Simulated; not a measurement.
## Electronic structure of SrZn26Se27 (cell with a defect) in real space

Input

```
crystal:
  lattice:
    - [8.5976415943, 0.0, 8.5976415943]
    - [8.5976415943, 8.5976415943, 0.0]
    - [0.0, 8.5976415943, 8.5976415943]
  atoms:
    - { symbol: Sr, position: [0.3333333333, 0.3333333333, 0.0] }
    - { symbol: Zn, position: [0.3333333333, 0.6666666667, 0.0] }
    - { symbol: Zn, position: [0.3333333333, 0.0, 0.0] }
    - { symbol: Zn, position: [0.6666666667, 0.3333333333, 0.0] }
    - { symbol: Zn, position: [0.6666666667, 0.6666666667, 0.0] }
    - { symbol: Zn, position: [0.6666666667, 0.0, 0.0] }
    - { symbol: Zn, position: [0.0, 0.3333333333, 0.0] }
    - { symbol: Zn, position: [0.0, 0.6666666667, 0.0] }
    - { symbol: Zn, position: [0.0, 0.0, 0.0] }
    - { symbol: Zn, position: [0.3333333333, 0.3333333333, 0.3333333333] }
    - { symbol: Zn, position: [0.3333333333, 0.6666666667, 0.3333333333] }
    - { symbol: Zn, position: [0.3333333333, 0.0, 0.3333333333] }
    - { symbol: Zn, position: [0.6666666667, 0.3333333333, 0.3333333333] }
    - { symbol: Zn, position: [0.6666666667, 0.6666666667, 0.3333333333] }
    - { symbol: Zn, position: [0.6666666667, 0.0, 0.3333333333] }
    - { symbol: Zn, position: [0.0, 0.3333333333, 0.3333333333] }
    - { symbol: Zn, position: [0.0, 0.6666666667, 0.3333333333] }
    - { symbol: Zn, position: [0.0, 0.0, 0.3333333333] }
    - { symbol: Zn, position: [0.3333333333, 0.3333333333, 0.6666666667] }
    - { symbol: Zn, position: [0.3333333333, 0.6666666667, 0.6666666667] }
    - { symbol: Zn, position: [0.3333333333, 0.0, 0.6666666667] }
    - { symbol: Zn, position: [0.6666666667, 0.3333333333, 0.6666666667] }
    - { symbol: Zn, position: [0.6666666667, 0.6666666667, 0.6666666667] }
    - { symbol: Zn, position: [0.6666666667, 0.0, 0.6666666667] }
    - { symbol: Zn, position: [0.0, 0.3333333333, 0.6666666667] }
    - { symbol: Zn, position: [0.0, 0.6666666667, 0.6666666667] }
    - { symbol: Zn, position: [0.0, 0.0, 0.6666666667] }
    - { symbol: Se, position: [0.25, 0.25, 0.25] }
    - { symbol: Se, position: [0.25, 0.5833333333, 0.25] }
    - { symbol: Se, position: [0.25, 0.9166666667, 0.25] }
    - { symbol: Se, position: [0.5833333333, 0.25, 0.25] }
    - { symbol: Se, position: [0.5833333333, 0.5833333333, 0.25] }
    - { symbol: Se, position: [0.5833333333, 0.9166666667, 0.25] }
    - { symbol: Se, position: [0.9166666667, 0.25, 0.25] }
    - { symbol: Se, position: [0.9166666667, 0.5833333333, 0.25] }
    - { symbol: Se, position: [0.9166666667, 0.9166666667, 0.25] }
    - { symbol: Se, position: [0.25, 0.25, 0.5833333333] }
    - { symbol: Se, position: [0.25, 0.5833333333, 0.5833333333] }
    - { symbol: Se, position: [0.25, 0.9166666667, 0.5833333333] }
    - { symbol: Se, position: [0.5833333333, 0.25, 0.5833333333] }
    - { symbol: Se, position: [0.5833333333, 0.5833333333, 0.5833333333] }
    - { symbol: Se, position: [0.5833333333, 0.9166666667, 0.5833333333] }
    - { symbol: Se, position: [0.9166666667, 0.25, 0.5833333333] }
    - { symbol: Se, position: [0.9166666667, 0.5833333333, 0.5833333333] }
    - { symbol: Se, position: [0.9166666667, 0.9166666667, 0.5833333333] }
    - { symbol: Se, position: [0.25, 0.25, 0.9166666667] }
    - { symbol: Se, position: [0.25, 0.5833333333, 0.9166666667] }
    - { symbol: Se, position: [0.25, 0.9166666667, 0.9166666667] }
    - { symbol: Se, position: [0.5833333333, 0.25, 0.9166666667] }
    - { symbol: Se, position: [0.5833333333, 0.5833333333, 0.9166666667] }
    - { symbol: Se, position: [0.5833333333, 0.9166666667, 0.9166666667] }
    - { symbol: Se, position: [0.9166666667, 0.25, 0.9166666667] }
    - { symbol: Se, position: [0.9166666667, 0.5833333333, 0.9166666667] }
    - { symbol: Se, position: [0.9166666667, 0.9166666667, 0.9166666667] }
  host:
    lattice:
      - [0.0, 2.8658805314, 2.8658805314]
      - [2.8658805314, 0.0, 2.8658805314]
      - [2.8658805314, 2.8658805314, 0.0]
    atoms:
      - { symbol: Zn, position: [0.0, 0.0, 0.0] }
      - { symbol: Se, position: [0.75, 0.75, 0.75] }
basis:
  ecutwfc: 420
  xc_grid: 2
kpoints:
  mp_grid: { grid: [2, 2, 2], shift: [0.0, 0.0, 0.0] }
hamiltonian:
  xc: pbe
scf:
  occupations: { method: gaussian, width: 0.02 }
output:
  forces: true
  stress: false
  eigenvalues: true
  charged_corrections: { defect_position: [0.33333333, 0.33333333, 0.0] }
  write_density: true
  write_potential: true
  elf: true
  volumetric_format: npy
relax:
  adjacent_minimum: "off"
  f_tol: 0.03
  max_steps: 40
```

Launched as:

```sh
dft run input.yaml --threads 8 --pin off --max-ram 16384MiB --backend cpu --events-out ev --progress --plain --runs-dir out
```

The fields are those of the run's last geometry, not of the input's.

The calculation used DFT PBE, scalar-relativistic, plane waves, PAW.

The density is the valence pseudo-density of a PAW calculation; it isn't the true density close to the nuclei.

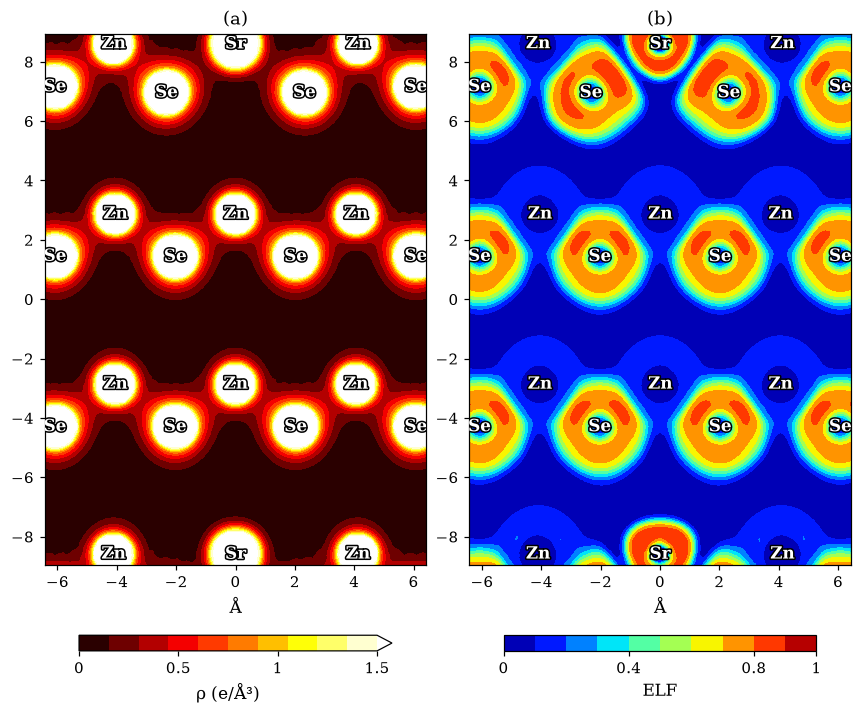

Figure 1. (a) valence pseudo-density; (b) ELF on the (011̄) plane of the calculation cell.

Question: Interpret the plot.

Answer: The section cuts through Sr, Zn and Se sites.
Zn–Se (2.44 Å): ρ is about 0.47 e/Å³ halfway; the ELF is about 0.55 at the midpoint.
Sr–Se (2.85 Å): ρ at the midpoint is about 0.27 e/Å³; the ELF is about 0.30 at the midpoint (a largely ionic contact).
Zn–Se (2.48 Å): ρ at the midpoint is about 0.44 e/Å³; the ELF is about 0.60 at the midpoint.
Between the atoms the lowest density in this plane is 0.01 e/Å³.
The features right at Sr lie inside the PAW spheres, where the map follows smoothed inner orbitals and isn't to be read closely.

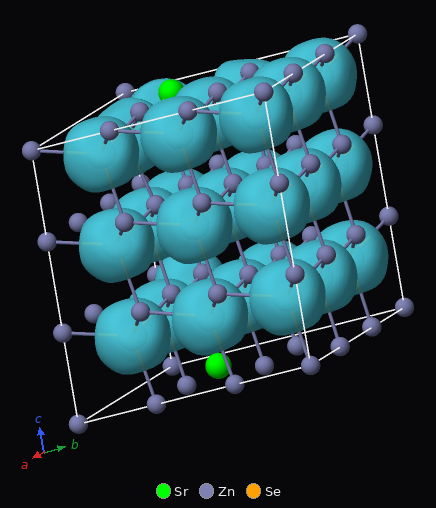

Figure 2. Isosurface of the electron localisation function at 0.6 (cyan), seen slightly off an axis. Only the valence region is drawn (cores and ρ < 0.01 e/Å³ removed). Sticks mark near contacts.

Question: Identify the bonds, lone pairs and shells in this picture.

Answer: The ELF exceeds this value in 27 regions wrapped around Se (the valence shell of each), counted in one cell of 54 atoms. Any copies at cell faces, edges or corners count once.

Question: Does the calculation give a band gap?

Answer: It is gapped, with a Kohn–Sham gap of 1.2 eV on the k-point mesh (the band edges may lie off the mesh, which would make the gap smaller).

The PBE relaxation behind this (54 atoms in its input) took 3.3 min on 8 threads of Arm Neoverse V1, with a peak memory of 7.5 GiB. The machine was shared, and the program was a development build.
